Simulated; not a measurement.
System: WC, space group Fm-3m (No. 225).

The given structure:
```
CELL_PARAMETERS angstrom
-2.18242 -2.18242 0.00000
2.18242 -2.18242 0.00000
0.00000 0.00000 8.72966
ATOMIC_POSITIONS crystal
W 0.50000 0.50000 0.12500
W 0.00000 0.00000 0.37500
W 0.50000 0.50000 0.62500
W 0.00000 0.00000 0.87500
C 0.00000 0.00000 0.12500
C 0.50000 0.50000 0.37500
C 0.00000 0.00000 0.62500
C 0.50000 0.50000 0.87500
```

Method: rigid slide of a crystal across a plane by tilting cell vector c, one fault a cell, unrelaxed, by plane-wave density functional theory with PAW datasets, free energies less that of the undisturbed cell; scalar-relativistic. Level: r2SCAN, no spin polarisation.

```json
{"setting": "wave cutoff", "value": "500 eV"}
{"setting": "k mesh", "value": "19×19×7"}
{"setting": "occupations", "value": "Gaussian"}
{"setting": "smearing width", "value": "0.15 eV"}
{"setting": "k shift", "value": "(0, 0, 0) (mesh steps)"}
{"setting": "start", "value": "relaxed"}
{"setting": "height of the cut", "value": "0 (fraction of cell vector c)"}
{"setting": "slip vector", "value": "(1, 0) (multiples of cell vectors a and b)"}
```

The points at slip 0.6 and 0.8 follow from computed ones by symmetry.

Describe the result: the fault energy and shear traction against slip. The slip takes the values 0.0, 0.1, 0.2, 0.3, 0.4, 0.5, 0.6, 0.8.

The highest fault energy among the points, a lower bound to the barrier to rigid slip along this vector, is 2220 mJ/m² at slip 0.5; no local minimum, hence no metastable fault, shows among the points. The shear traction goes from 0.00 GPa at slip 0.0 to −18.46 GPa at 0.8, not monotonically, with a high of 26.90 GPa at 0.3.

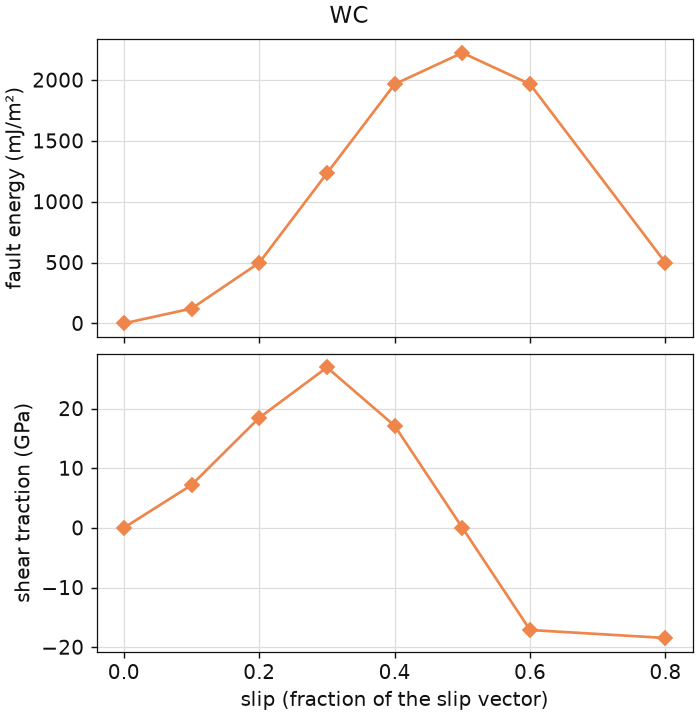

Timing: 6 of the runs behind this (r2SCAN single point; inputs of 8 atoms) needed 35 s to 1.9 min of wall time each (median 89 s), on 2 threads of Intel Xeon Platinum 8488C (Sapphire Rapids). Launch command: `dft run input.yaml --threads 2 --pin off --max-ram 5120MiB --backend cpu --events-out ev --progress --plain --runs-dir out`. The hosts were shared, and the program was a development build.
